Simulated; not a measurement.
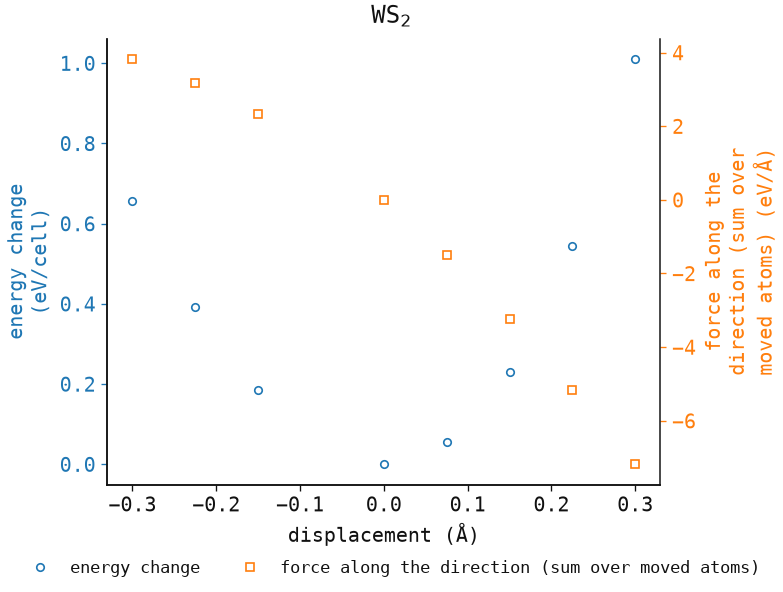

The picture above shows the energy change and force along the direction (sum over moved atoms) against displacement for WS₂, space group P-3m1 (No. 164).

Structure:
```
CELL_PARAMETERS angstrom
3.14588 0.00000 0.00000
-1.57294 2.72441 0.00000
0.00000 0.00000 23.56746
ATOMIC_POSITIONS crystal
W 0.33333 0.66667 0.63458
W 0.66667 0.33333 0.36542
S 0.33333 0.66667 0.29895
S 0.66667 0.33333 0.56805
S 0.33333 0.66667 0.43195
S 0.66667 0.33333 0.70105
```

Calculation: one atom of a crystal moved along a line, all else fixed, by plane-wave density functional theory with PAW datasets, free energies less that of the undisturbed cell; scalar-relativistic. Level: PBEsol, no spin polarisation.

wave cutoff 420 eV; k mesh 12×12×2; occupations Gaussian; smearing width 0.05 eV; k shift (0, 0, 0) (mesh steps); start relaxed; moved atom 4; direction (0, 0, 1) (Cartesian unit vector).

**Is the given structure stable along this path?**

Yes: the energy rises on both sides of the starting structure, which is therefore a minimum along this path.

**What does the force along the direction (sum over moved atoms) do across the range?**

It falls from 3.8 eV/Å at displacement −0.300 Å to −7.2 eV/Å at 0.300 Å, and changes sign near 0.00 Å.

**What does the calculation give for the harmonic force constant k (E = k x²/2 near the start)?**

18.5 eV/Å².

Caveats: gap closes along the scan on a mesh chosen for the insulator.

Cost: 8 of the runs behind this (PBEsol single point; inputs of 6 atoms) took 13 to 17 s of wall time each (median 16 s), on one thread of Intel Xeon Platinum 8488C (Sapphire Rapids). Launch command: `dft run input.yaml --threads 1 --pin off --max-ram 2560MiB --backend cpu --events-out ev --progress --plain --runs-dir out`. The hosts were shared, so the times are rough. The program was a development build.
